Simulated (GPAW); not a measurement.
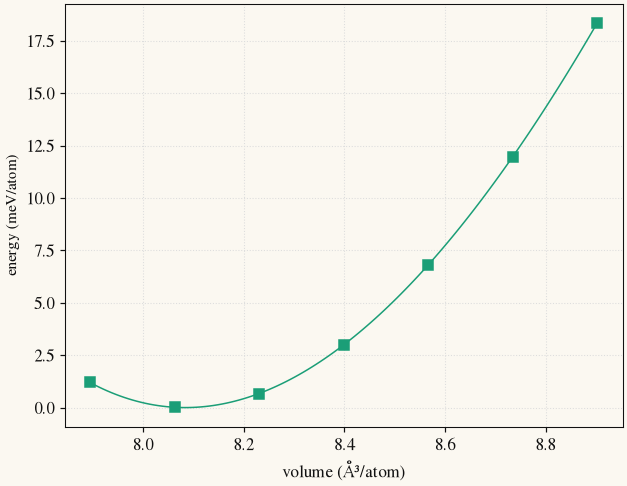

Plotted: energy against volume for Li₂O, space group Fm-3m (No. 225).

Starting cell:
```yaml
crystal:
  lattice:
    - [0.00000, 2.32685, 2.32685]
    - [2.32685, 0.00000, 2.32685]
    - [2.32685, 2.32685, 0.00000]
  atoms:
    - { symbol: O, position: [0.00000, 0.00000, 0.00000] }
    - { symbol: Li, position: [0.25000, 0.25000, 0.25000] }
    - { symbol: Li, position: [0.75000, 0.75000, 0.75000] }
```

Method: PAW DFT in plane waves, on a grid or in atomic orbitals, no spin polarisation; energies at scaled volumes of the given cell, shape and fractions fixed, counted from the fit's minimum, third-order Birch-Murnaghan fit (GPAW 26.7.0). Level: PBEsol.

| setting | value |
| --- | --- |
| k mesh | 10×10×10 |
| occupations | Fermi–Dirac |
| smearing width | 0.05 eV |
| potentials | PAW data sets made by gpaw setup for the functional |
| wave cutoff | 800 eV |
| program settings | basis pw |

This calculation gives: equilibrium volume 8.08 Å³/atom and bulk modulus 83.3 GPa.

Now O is replaced by Se on all its sites, which gives Li₂Se in the same structure. The second calculation uses k mesh 8×8×8. Predict the effect.

The equilibrium volume rises from 8.08 to 17.59 Å³/atom (+118 %) and the bulk modulus falls from 83.3 to 35.1 GPa (−58 %).

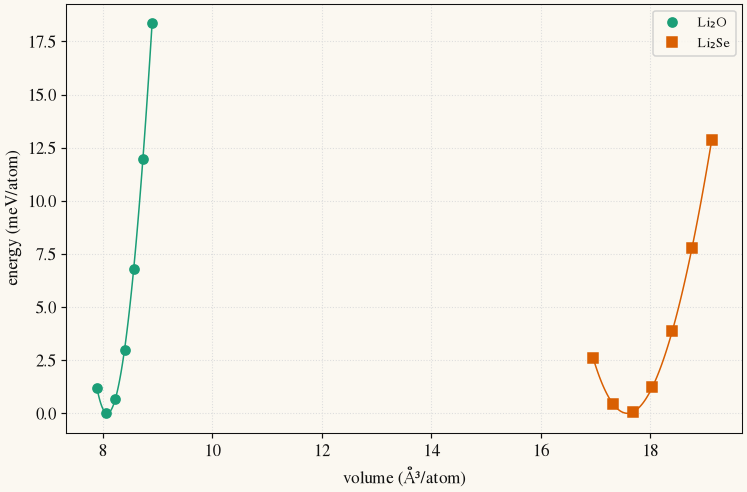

The two results together.

V0 and the bulk modulus come from third-order Birch–Murnaghan fits.

Two timed runs behind this (PBEsol equation of state; inputs of 3 atoms) took 1.9 min of wall time each, on one thread of Arm Neoverse V2 or Intel Xeon Platinum 8375C (Ice Lake). The hosts were shared with other jobs.
